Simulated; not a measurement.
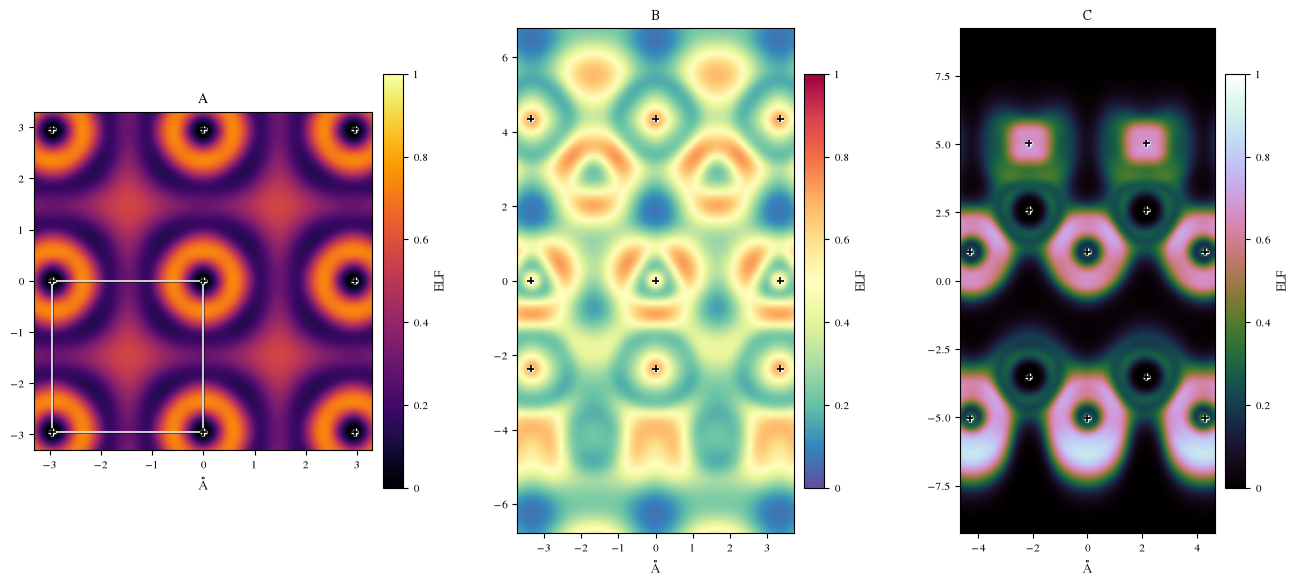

The electron localisation function of 3 systems, each on a plane through atoms (crosses mark nuclei in the plane).

Level of theory: DFT PBEsol, scalar-relativistic, plane waves, PAW.

System 1: In₃As₃Pt (slab), the (010) plane of the calculation cell, a cut from vacuum to vacuum. Relaxed with some atoms or directions held in place (force components of up to 0.3 eV/Å remain).

```cif
data_structure
_symmetry_space_group_name_H-M 'P 1'
_symmetry_Int_Tables_number 1
_cell_length_a 4.3045
_cell_length_b 4.3045
_cell_length_c 26.6093
_cell_angle_alpha 90.000
_cell_angle_beta 90.000
_cell_angle_gamma 90.000
_cell_volume 493.03
loop_
_atom_site_label
_atom_site_type_symbol
_atom_site_fract_x
_atom_site_fract_y
_atom_site_fract_z
_atom_site_occupancy
As1 As 0.00000 0.50000 0.31944 1
In1 In 0.50000 0.50000 0.37663 1
As2 As 0.50000 0.00000 0.43382 1
In2 In 0.00000 0.00000 0.49004 1
As3 As 0.00000 0.50000 0.54877 1
In3 In 0.50000 0.50000 0.60601 1
Pt1 Pt 0.50000 0.50000 0.69800 1
```

System 2: SiNi, the (101) plane of the conventional cell. Space group P2₁/m; not relaxed (largest force 1.1 eV/Å); computed pressure about −5 GPa in this cell; computed without spin polarisation.

```yaml
crystal:
  lattice:
    - [-5.08783, 0.00000, 0.00000]
    - [0.00000, -3.35777, 0.00000]
    - [0.00000, 0.00000, 11.80566]
  atoms:
    - { symbol: Si, position: [0.67857, 0.25000, 0.27465] }
    - { symbol: Si, position: [0.67857, 0.25000, 0.80641] }
    - { symbol: Si, position: [0.82143, 0.75000, 0.57229] }
    - { symbol: Si, position: [0.82143, 0.75000, 0.04053] }
    - { symbol: Si, position: [0.17857, 0.25000, 0.42771] }
    - { symbol: Si, position: [0.17857, 0.25000, 0.95947] }
    - { symbol: Si, position: [0.32143, 0.75000, 0.72535] }
    - { symbol: Si, position: [0.32143, 0.75000, 0.19359] }
    - { symbol: Ni, position: [0.99070, 0.75000, 0.32186] }
    - { symbol: Ni, position: [0.99070, 0.75000, 0.85362] }
    - { symbol: Ni, position: [0.50930, 0.25000, 0.61951] }
    - { symbol: Ni, position: [0.50930, 0.25000, 0.08774] }
    - { symbol: Ni, position: [0.49070, 0.75000, 0.38049] }
    - { symbol: Ni, position: [0.49070, 0.75000, 0.91226] }
    - { symbol: Ni, position: [0.00930, 0.25000, 0.67814] }
    - { symbol: Ni, position: [0.00930, 0.25000, 0.14638] }
```

System 3: Ta, the (001) plane of the conventional cell. Space group P4/nmm; not relaxed (largest force 1.3 eV/Å); computed pressure about −5 GPa in this cell.

```xyz
6
Lattice="2.0878 -2.0878 0.0000 2.0878 2.0878 0.0000 0.0000 0.0000 13.0268" Properties=species:S:1:pos:R:3 pbc="T T T"
Ta    1.0439   -1.0439    5.2194
Ta    1.0439    1.0439    7.8073
Ta    1.0439   -1.0439    9.8951
Ta    1.0439    1.0439   11.9829
Ta    1.0439   -1.0439    1.0438
Ta    1.0439    1.0439    3.1316
```

### Match each panel to its system.

Panel A is system 3, Ta: the plane holds Ta. Ta–Ta (2.95 Å): the ELF is about 0.30 at the midpoint (no localised pair shows between them). Panel B is system 2, SiNi: the plane holds Si and Ni. Si–Ni (2.37 Å): the ELF peaks at about 0.70 in the valence shell of Si, 0.9 Å from its nucleus, and is about 0.50 at the midpoint. Panel C is system 1, In₃As₃Pt: the plane holds As, In and Pt. In–Pt (2.45 Å): the ELF is about 0.35 at the midpoint.

Wall-clock times: PBEsol single point (2 runs, 6 to 16 atoms), 8.8 to 59 s each; PBEsol relaxation (7 atoms), 81 s. They ran on 2 threads of AMD EPYC 9R45 (Zen 5) or Intel Xeon 6975P-C (Granite Rapids). Launch command: `dft run input.yaml --threads 2 --pin off --max-ram 5120MiB --backend cpu --events-out ev --progress --plain --runs-dir out`. This isn't a like-for-like benchmark. The hosts were shared, so the times are rough. The program was a development build.
